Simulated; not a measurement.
## CdCu₂SnS₄: an electron-density study

Space group I-42m. The cell comes from a database of computed structures, not from a measurement.

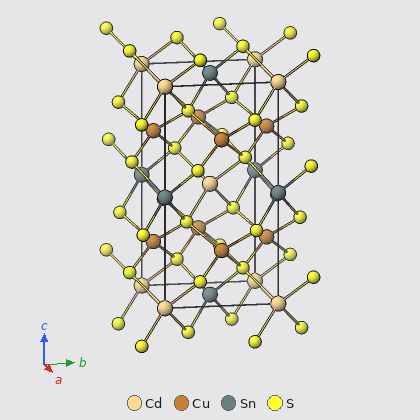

The conventional cell.

Input

```
crystal:
  lattice:
    - [5.618308, 0.0, 0.0]
    - [0.0, 5.618308, 0.0]
    - [-2.809154, -2.809154, 5.493366]
  atoms:
    - { symbol: Cd, position: [0.0, 0.0, 0.0] }
    - { symbol: Cu, position: [0.25, 0.75, 0.5] }
    - { symbol: Cu, position: [0.75, 0.25, 0.5] }
    - { symbol: Sn, position: [0.5, 0.5, 0.0] }
    - { symbol: S, position: [0.88182, 0.398606, 0.280426] }
    - { symbol: S, position: [0.398606, 0.88182, 0.280426] }
    - { symbol: S, position: [0.601394, 0.601394, 0.719574] }
    - { symbol: S, position: [0.11818, 0.11818, 0.719574] }
basis:
  ecutwfc: 500
  fft_grid_basis: typed
kpoints:
  mp_grid: { grid: [6, 6, 6] }
hamiltonian:
  xc: pbe
  pseudopotentials: { kind: paw }
scf:
  occupations: { method: gaussian, width: 0.05 }
output:
  forces: true
  stress: true
  eigenvalues: true
  bader: true
  write_density: true
  volumetric_format: npy
  elf: true
```

Command:

```sh
dft run input.yaml --threads 2 --pin off --max-ram 4096MiB --backend cpu --events-out ev --progress --plain --runs-dir out
```

The picture shows the conventional cell (a = 5.62 Å, b = 5.62 Å, c = 10.99 Å, α = 90.00°, β = 90.00°, γ = 90.00°).

The calculation used DFT PBE, scalar-relativistic, plane waves, PAW.

Core electrons are frozen (PAW), so the maps are meaningful between the atoms, not at the nuclei.

### 1. Bonding charge

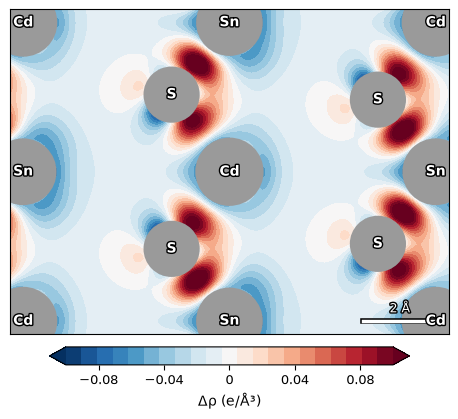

Deformation density (self-consistent density less superposed neutral spherical atoms): a map on the (110) plane of the conventional cell, with grey discs over the atomic cores. Cores are masked to 0.9 Å (Cd), 0.9 Å (Cu), 0.9 Å (Sn) and 0.7 Å (S).

Describe the bonding charge.

Cu–S (2.32 Å): Δρ is +0.09 e/Å³ at the midpoint (this contact isn't in the plane drawn).
- S–Sn (2.46 Å): Δρ is +0.11 e/Å³ at the midpoint, with a peak of 0.13 e/Å³ 1.0 Å from S: bond charge of a polar bond.
- Cd–S (2.57 Å): Δρ is +0.06 e/Å³ at the midpoint.
- Over the whole cell, outside the masked cores, the largest gain lies at the edge of the masked core of S, and the largest loss lies there too, in other directions.
- In all about 0.22 e an atom is rearranged against the free atoms.
- Bader charges: Cd +0.83, Cu +0.49, Sn +1.39 and S −0.80 e.

### 2. One group of states

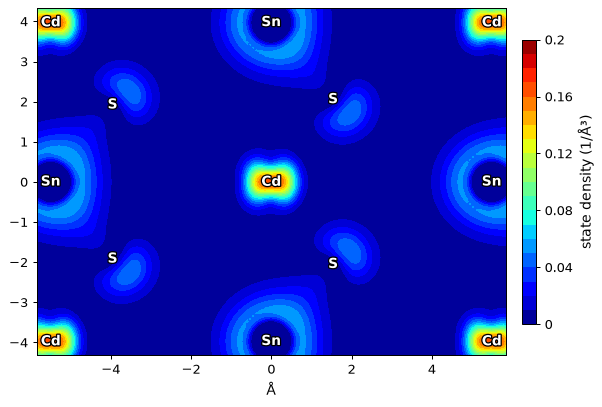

Density of the Kohn–Sham states from −7.79 to −7.32 eV about the Fermi level (a separate group of bands), scaled to one electron a cell: a map on the (11̄0) plane of the conventional cell.

Which atoms and orbitals make up these states?

Projected on a minimal set of atomic orbitals (Löwdin), they are Sn 5s (35 %), S 3p (35 %) and Cd 4d (15 %).
In space (atomic cells sized by Bader volumes) the density divides as S about 45 %, Sn about 35 %, Cd about 15 % and Cu little.
The group holds 2 electrons when full, in the cell of the calculation (8 atoms).

### 3. Change of volume

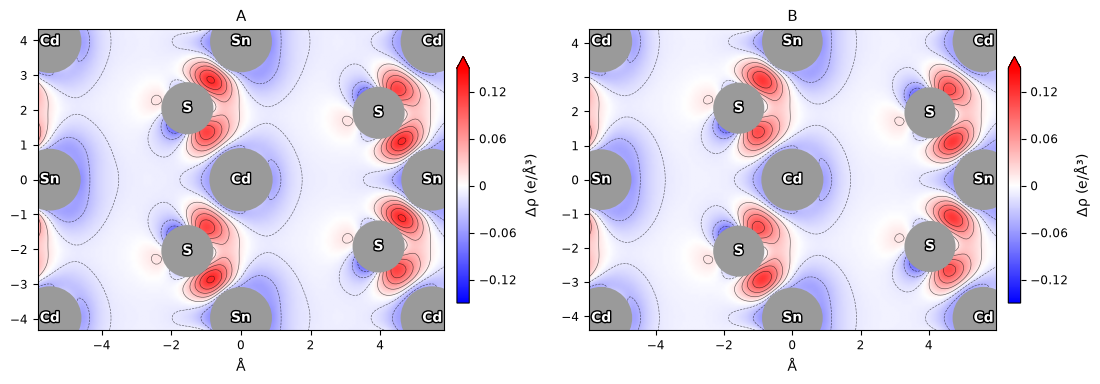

CdCu₂SnS₄: deformation density on the (110) plane of the conventional cell at two volumes, with the same fractional coordinates and one colour scale. Grey discs cover the cores. Panel B has 106 % of the volume of panel A.

How do bonds, bonding charge and pressure respond to this change of volume?

From A to B, S–Sn goes from 2.46 to 2.51 Å, and Δρ at its midpoint from +0.11 to +0.1 e/Å³.
From A to B, Cd–S goes from 2.57 to 2.62 Å, and Δρ at its midpoint from +0.06 to +0.05 e/Å³.
The pressure is 0.5 GPa in A and −2.9 GPa in B.
Bader charges in A: Cd +0.83, Cu +0.49, Sn +1.39 and S −0.80 e; in B: Cd +0.84, Cu +0.50, Sn +1.35 and S −0.80 e.
The rearranged charge is 0.22 e an atom in A and 0.21 e in B.

### 4. Another level of theory

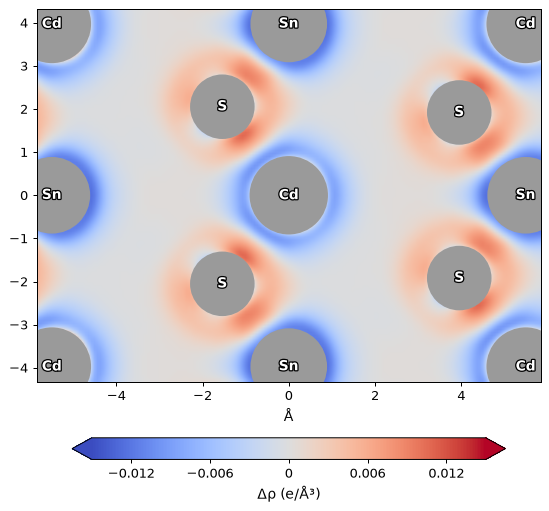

CdCu₂SnS₄: difference of two self-consistent densities at the same geometry, ρ(r2SCAN) − ρ(PBE), on the (110) plane of the conventional cell. Grey discs cover the cores, where the PAW densities can't be compared. Cores are masked to 0.9 Å (Cd), 0.9 Å (Cu), 0.9 Å (Sn) and 0.7 Å (S).

Both runs: unnamed code, scalar-relativistic, plane waves and PAW, same cutoff, k-points and PAW files (made with PBE).

How does the change of level move the electrons?

Against PBE, and outside the masked cores, the largest gain lies at the edge of the masked core of S, and the largest loss lies at the edge of the masked core of Sn.
- Bader charges are Cd +0.83, Cu +0.49, Sn +1.39 and S −0.80 e with PBE and Cd +0.92, Cu +0.54, Sn +1.49 and S −0.87 e with r2SCAN.
- At this volume the pressure is 0 GPa with PBE and −2 GPa with r2SCAN.

### 5. Putting it together

The two pressures give a mean stiffness −ΔP/Δln V of about 58 GPa over this range, with the atoms held at their fractional positions.

Run times: 2 min (base cell), 23 s (state densities), 2.2 min (scaled cell) and 2.2 min (r2SCAN), on 2 threads of Intel(R) Xeon(R) Processor @ 2.50GHz (Skylake/Cascade Lake) (shared host).
